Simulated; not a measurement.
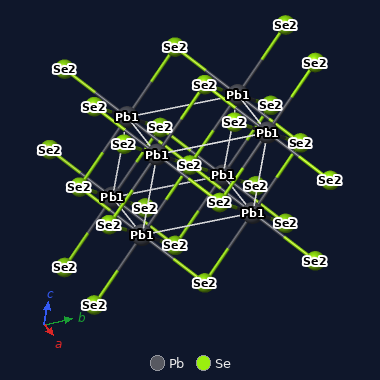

The system is PbSe (Fm-3m, No. 225; 2 atoms in the cell); the picture shows the reference structure. The energy is mapped over two homogeneous strains (x, y and z along the cube axes). First axis: engineering shear strain xy. Second axis: equal normal strain along x and y. Nothing is relaxed (symmetry fixes all fractional coordinates). Grid: 9 × 9 points; 45 points were computed and 36 follow by symmetry. Points are written as (first, second). All energies are given in meV/atom relative to the lowest grid point. The band gap closes in part of the range. The D3 coefficients switch with the coordination numbers inside this range, which puts artificial structure into the map. Level of theory: DFT PBE+D3(BJ), scalar-relativistic, plane waves, PAW. Settings: cutoff 420 eV, k-mesh 10×10×10, gaussian smearing 0.03 eV, no spin polarisation.

Its coordinates:

```
CELL_PARAMETERS angstrom
0.00000 3.06709 3.06709
3.06709 0.00000 3.06709
3.06709 3.06709 0.00000
ATOMIC_POSITIONS crystal
Pb 0.00000 0.00000 0.00000
Se 0.50000 0.50000 0.50000
```

Range: engineering shear strain xy from −22.0 to 22.0 %; equal normal strain along x and y from −11.00 to 11.00 %.

Q: What will the energy surface look like?

A: The lowest grid point is at (0.0 %, 0.00 %). The highest grid point, (−22.0 %, −11.00 %), lies 552 meV/atom above the lowest.

```tsv
second ↓, first →	−22.0	−16.5	−11.0	−5.5	0.0	5.5	11.0	16.5	22.0
11.00	232	211	196	188	185	188	196	211	232
8.25	159	136	119	109	106	109	119	136	159
5.50	115	88	70	59	55	59	70	88	115
2.75	84	55	34	22	18	22	34	55	84
0.00	74	41	18	5	0	5	18	41	74
−2.75	102	66	41	27	22	27	41	66	102
−5.50	180	143	118	102	97	102	118	143	180
−8.25	326	288	263	249	244	249	263	288	326
−11.00	552	521	498	486	483	486	498	521	552
```

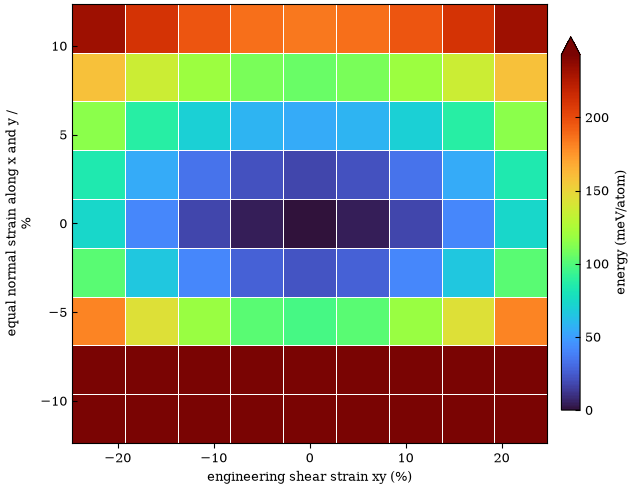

Drawn: one coloured cell a grid point, one colour for all values above the top of the scale.

Each point was launched as `dft run input.yaml --threads 1 --pin off --max-ram 2048MiB --backend cpu --events-out ev --progress --plain --runs-dir out`. Time for the 45 points that were run: 3.8 min on 1 thread of Intel(R) Xeon(R) Platinum 8559C (Emerald Rapids), on a shared host.
